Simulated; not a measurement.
Run report: LaGaO₃, band-structure calculation (part 1 of 2)

LaGaO₃ (Pnma, 20 atoms in the cell), computed with DFT PBE, scalar-relativistic, plane waves, PAW, no spin polarisation.

The structure derives from an entry of the Crystallography Open Database.

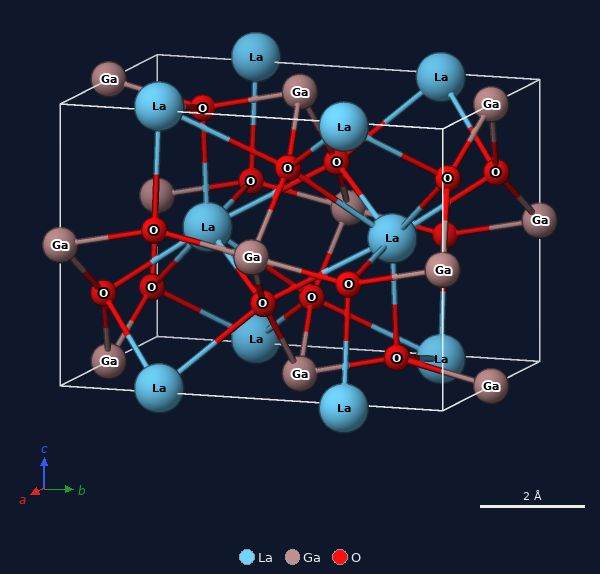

*The structure (ball-and-stick view of the cell of the calculation, seen slightly off an axis).*

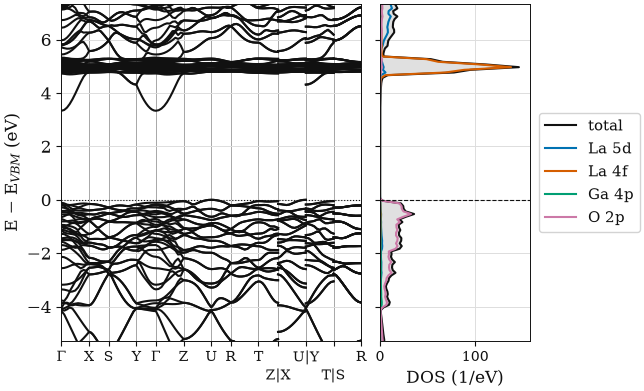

*Band structure along Γ–X–S–Y–Γ–Z–U–R–T–Z|X–U|Y–T|S–R and density of states (projected on Löwdin-orthogonalised atomic shells), with energies from the valence-band top.*

There is a gap of 3.33 eV on this path, indirect, from U to Γ.

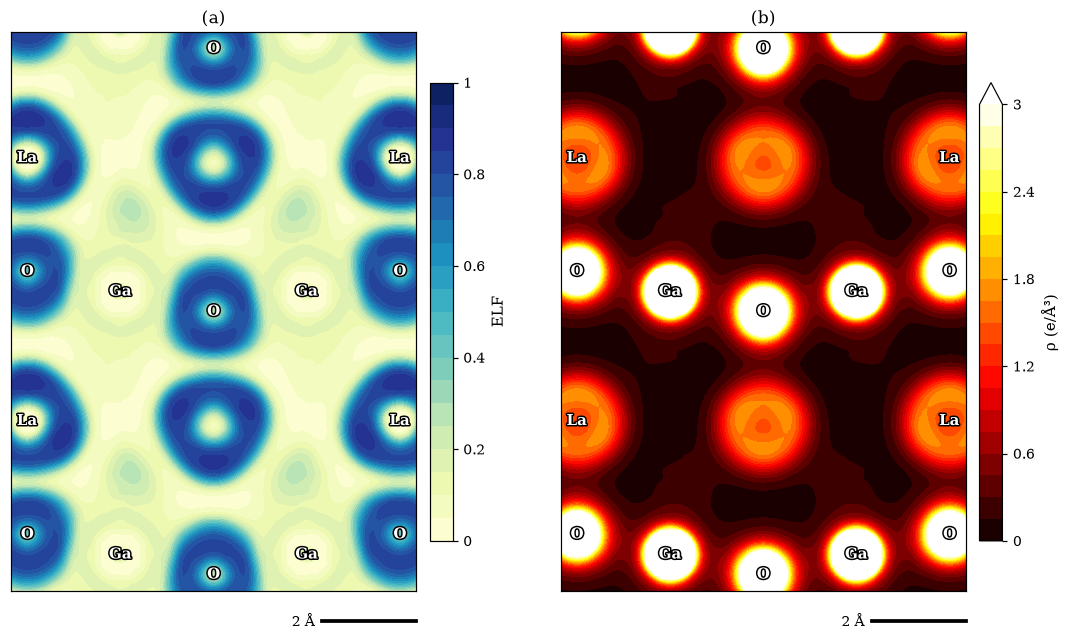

*(a) electron localisation function; (b) valence pseudo-density on the (100) plane of the conventional cell.*

The section cuts through La, Ga and O sites. Ga–O (2.02 Å): ρ at the midpoint is about 0.57 e/Å³; the ELF is about 0.30 at the midpoint. La–O (2.41 Å): the density is about 0.46 e/Å³ at the midpoint; the ELF is about 0.25 at the midpoint. Away from the nuclei the density in this plane falls to 0.05 e/Å³ at its lowest. The strong features right at La lie inside the PAW spheres (semicore, d or f shells) and say nothing about bonding. The plotted fields are those of the smooth pseudo-waves, so they aren't physical inside the PAW spheres.

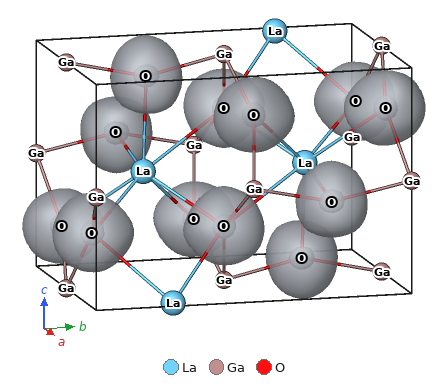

*Isosurface of the ELF at 0.6 (grey), seen slightly off an axis. Only the valence region is drawn (cores and ρ < 0.01 e/Å³ removed). Sticks mark near contacts. The outline is the cell set on symmetry axes.*

Profiles from the grid: Ga–O (2.01 Å): the ELF is about 0.30 at the midpoint. La–O (2.41 Å): the ELF is about 0.25 at the midpoint.

The input that produced these results follows, with the program's output.

Input
```yaml
crystal:
  lattice:
    - [5.5864260318, 0.0, 0.0]
    - [0.0, 7.8780517218, 0.0]
    - [0.0, 0.0, 5.5597968037]
  atoms:
    - { symbol: La, position: [0.9670361937, 0.25, 0.0077238734] }
    - { symbol: La, position: [0.0329638063, 0.75, 0.9922761266] }
    - { symbol: La, position: [0.5329638063, 0.75, 0.5077238734] }
    - { symbol: La, position: [0.4670361937, 0.25, 0.4922761266] }
    - { symbol: Ga, position: [0.0, 0.0, 0.5] }
    - { symbol: Ga, position: [0.0, 0.5, 0.5] }
    - { symbol: Ga, position: [0.5, 0.0, 0.0] }
    - { symbol: Ga, position: [0.5, 0.5, 0.0] }
    - { symbol: O, position: [0.7159996446, 0.041093451, 0.2830684537] }
    - { symbol: O, position: [0.2840003554, 0.541093451, 0.7169315463] }
    - { symbol: O, position: [0.7840003554, 0.958906549, 0.7830684537] }
    - { symbol: O, position: [0.2159996446, 0.458906549, 0.2169315463] }
    - { symbol: O, position: [0.2840003554, 0.958906549, 0.7169315463] }
    - { symbol: O, position: [0.7159996446, 0.458906549, 0.2830684537] }
    - { symbol: O, position: [0.2159996446, 0.041093451, 0.2169315463] }
    - { symbol: O, position: [0.7840003554, 0.541093451, 0.7830684537] }
    - { symbol: O, position: [0.515109186, 0.25, 0.9236472896] }
    - { symbol: O, position: [0.484890814, 0.75, 0.0763527104] }
    - { symbol: O, position: [-0.015109186, 0.75, 0.4236472896] }
    - { symbol: O, position: [1.015109186, 0.25, 0.5763527104] }
basis:
  ecutwfc: 420
kpoints:
  mp_grid: { grid: [4, 4, 4] }
  band_path:
    path:
      - [[0.0, 0.0, 0.0], [0.5, 0.0, 0.0], [0.5, 0.5, 0.0], [0.0, 0.5, 0.0], [0.0, 0.0, 0.0], [0.0, 0.0, 0.5], [0.5, 0.0, 0.5], [0.5, 0.5, 0.5], [0.0, 0.5, 0.5], [0.0, 0.0, 0.5]]
      - [[0.5, 0.0, 0.0], [0.5, 0.0, 0.5]]
      - [[0.0, 0.5, 0.0], [0.0, 0.5, 0.5]]
      - [[0.5, 0.5, 0.0], [0.5, 0.5, 0.5]]
    npoints: 10
hamiltonian:
  xc: pbe
scf:
  occupations: { method: gaussian, width: 0.02 }
  n_extra_bands: 50
output:
  forces: true
  stress: true
  eigenvalues: true
  populations: true
  dos: { projected: true, de: 0.02, nscf_kmesh: { grid: [6, 6, 6] } }
  bader: false
  write_density: true
  write_potential: true
  elf: true
  volumetric_format: npy
```

Launch command:
```bash
dft run input.yaml --threads 8 --pin off --max-ram 22528MiB --backend cpu --events-out ev --progress --plain --runs-dir out
```

Log
```
La: projections on atomic orbitals take those of the free atom [Kr 4d10] 4f0 5s2 5p6 5d1 6s2, of charge +0.00 (hamiltonian.pseudopotentials.projection_atoms); the dataset's partial waves leave at most 1.9e-5 of an orbital's norm unspanned inside its sphere
scf.n_extra_bands = 50 over 84 filled bands (N_el = 168.0): the run solves 134 bands
Engine: dft, x86_64-unknown-linux-gnu
Pseudopotentials: kind: paw
Pseudopotential: La, paw, valence charge 11, recommended cutoff 420 eV (normal), La.paw
Pseudopotential: Ga, paw, valence charge 13, recommended cutoff 420 eV (normal), Ga.paw
Pseudopotential: O, paw, valence charge 6, recommended cutoff 420 eV (normal), O.paw
Functional definition: PBE
  parameter kappa = 0.804
  parameter beta = 0.06672455060314922
  exchange = pbe_x(kappa = kappa, mu = beta*pi^2/3)
  correlation = pbe_c(beta = beta)
Crystal: 20 atoms, lattice volume = 244.688 Å³
Basis set: ecut = 420 eV, 4823 PW (Γ), exchange–correlation on 80×108×80 points (8 copies of the dense FFT grid, shifted against one another)
Bands: 134, of which v1, the nominal top of the filled ones, is band 84 counted from 1 (83 counted from 0)
Symmetry: 8 space group operations
Space group: Pnma (ITA 62), of the structure as read, at distance tolerance 6.3e-5 Å
k-points: 27 of 64
Non-local potential: La, projectors of the file, l = 0: 3, l = 1: 2, l = 2: 2, l = 3: 3
Non-local potential: Ga, projectors of the file, l = 0: 2, l = 1: 2, l = 2: 3, l = 3: 1
Non-local potential: O, projectors of the file, l = 0: 2, l = 1: 2, l = 2: 1
PAW form: soft (Blöchl's): semilocal exchange-correlation on the pseudo side does not see the compensation charge
PAW one-centre angular grid: La, 590 points (default); XC on 64 Gauss nodes
PAW one-centre angular grid: Ga, 590 points (default); XC on 64 Gauss nodes
PAW one-centre angular grid: O, 110 points (default); XC on 64 Gauss nodes
Initial density: superposition of atomic densities (neutral atoms: chi_scale 0, normalization atom), corrected by the library's trained network
Initial wavefunctions: pseudopotential atomic-orbital guess
Functional: x = pbe(κ = 0.804, μ = 0.2195149727645171), c = pbe(β = 0.06672455060314922)
SCF iter   1: F=—  HF=-46965.039259 eV  |F-HF|=—  |Δ(HF+E_count)|=         —  Δρ=2.45e-3  dr2=4.68e-3  ethr=1.77e-3  ⟨swp⟩=5.1  Hψ=13697  notcnv=0  defer=219
preconditioner: auto → Resta (q_TF=auto, 2.563 Å⁻¹)  ε∞=4.9  [insulator: Δε(μ)=3.323 eV  Ē_g=15.539 eV  σ=0.020 eV  W_gap=1.00  n_scr=66 (ndim 8)  ℏωp=30.8 eV  f_vac=0.000  D(μ)=0.00/eV (n_scr^D=0)  ε∞_Penn≈4.9]
SCF iter   2: F=—  HF=-46965.042524 eV  |F-HF|=—  |Δ(HF+E_count)|=   3.26e-3  Δρ=1.30e-3  dr2=1.06e-3  ethr=2.79e-6  ⟨swp⟩=2.0  Hψ=6822  notcnv=0  defer=754
SCF iter   3: F=—  HF=-46965.044194 eV  |F-HF|=—  |Δ(HF+E_count)|=   1.67e-3  Δρ=4.81e-4  dr2=3.58e-4  ethr=6.29e-7  ⟨swp⟩=2.0  Hψ=4868  notcnv=0  defer=754
SCF iter   4: F=—  HF=-46965.044266 eV  |F-HF|=—  |Δ(HF+E_count)|=   7.28e-5  Δρ=8.45e-5  dr2=1.11e-5  ethr=2.13e-7  ⟨swp⟩=2.3  Hψ=4817  notcnv=0  defer=754
SCF iter   5: F=—  HF=-46965.044248 eV  |F-HF|=—  |Δ(HF+E_count)|=   1.86e-5  Δρ=5.22e-5  dr2=5.53e-6  ethr=6.60e-9  ⟨swp⟩=2.0  Hψ=4994  notcnv=0  defer=754
SCF iter   6: F=—  HF=-46965.044248 eV  |F-HF|=—  |Δ(HF+E_count)|=   3.73e-7  Δρ=1.12e-5  dr2=2.40e-7  ethr=3.29e-9  ⟨swp⟩=2.0  Hψ=4664  notcnv=0  defer=754
SCF iter   7: F=-46965.044248 eV  HF=-46965.044248 eV  |F-HF|=1.66e-8  |Δ(HF+E_count)|=   1.29e-7  Δρ=4.33e-6  dr2=3.07e-8  ethr=5.95e-11  ⟨swp⟩=12.4  Hψ=23016  notcnv=0
SCF 1 converged in 7 iterations: F = -46965.044248 eV  dr2 = 3.07e-8
  greatest PAW one-centre occupation: 0.998 electrons in one spin orbital (limit 2), on the Ga atom at site 6 (counted from 0), in its partial waves of l = 2
NSCF: frozen V_eff on 124 k-points
NSCF: frozen V_eff on 64 k-points
SCF converged after 7 iterations
Free energy (F): -46965.044248 eV
Harris-Foulkes:  -46965.044248 eV  (|F-HF|=1.66e-8)
Internal energy: -46965.044248 eV  (E = F + TS)
E sigma→0 (E₀):  -46965.044248 eV
Fermi energy:    12.215687 eV
--- Per-component energies (eV) ---
  E_band       = 164.520144
  E_kinetic    = 3342.395191
  E_local      = -12008.379134  (includes V_loc(G=0)·N_el)
  E_nonlocal   = 2695.846020
  E_hartree    = 5246.722585
  E_xc         = -1719.339802
  E_vxc        = -1954.816147  (∫ρ·V_xc dr)
  E_paw        = -31562.963426  (= ΣΔE_a)
  E_vpaw       = -2404.005537  (= ΣTr[D̂ρ^β])
  E_aug_tail   = 0.028459  (compensation charges beyond the density's cutoff)
  E_ewald      = -12959.354141
  E_smearing   = -0.000000  (= −TS)
  E_closure    = 0.000000  (closes the sum)
  Σ components = -46965.044248   (vs F -46965.044248, Δ=0.00e0)
--- Forces (eV/Å), atoms counted from 1 ---
  atom   1  La     0.00036566    -0.00000000     0.00000139
  atom   2  La    -0.00036566     0.00000000    -0.00000139
  atom   3  La    -0.00036566    -0.00000000     0.00000139
  atom   4  La     0.00036566     0.00000000    -0.00000139
  atom   5  Ga    -0.00000000     0.00000000    -0.00000000
  atom   6  Ga    -0.00000000     0.00000000    -0.00000000
  atom   7  Ga    -0.00000000     0.00000000     0.00000000
  atom   8  Ga     0.00000000     0.00000000     0.00000000
  atom   9  O     -0.00098255     0.00007073    -0.00107297
  atom  10  O      0.00098255     0.00007073     0.00107297
  atom  11  O      0.00098255    -0.00007073    -0.00107297
  atom  12  O     -0.00098255    -0.00007073     0.00107297
  atom  13  O      0.00098255    -0.00007073     0.00107297
  atom  14  O     -0.00098255    -0.00007073    -0.00107297
  atom  15  O     -0.00098255     0.00007073     0.00107297
  atom  16  O      0.00098255     0.00007073    -0.00107297
  atom  17  O      0.00106158     0.00000000     0.00031007
  atom  18  O     -0.00106158    -0.00000000    -0.00031007
  atom  19  O     -0.00106158    -0.00000000     0.00031007
  atom  20  O      0.00106158     0.00000000    -0.00031007
  max |Σ_I F_I| component: 6.51e-19 eV/Å
--- Stress (GPa, compression-positive) ---
        0.016750       0.000000       0.000000
        0.000000       0.010574       0.000000
        0.000000       0.000000       0.009483
  P = ⅓ Tr σ = 0.0123 GPa (0.123 kbar)
--- Band table (eV; the first three rows and the last of 27) ---
```

The PBE single point behind this (20 atoms in its input) took 34 s (wall time) on 8 threads of Intel Xeon Platinum 8488C (Sapphire Rapids), with a peak memory of 3.2 GiB. The host was shared with other jobs. The program was a development build.
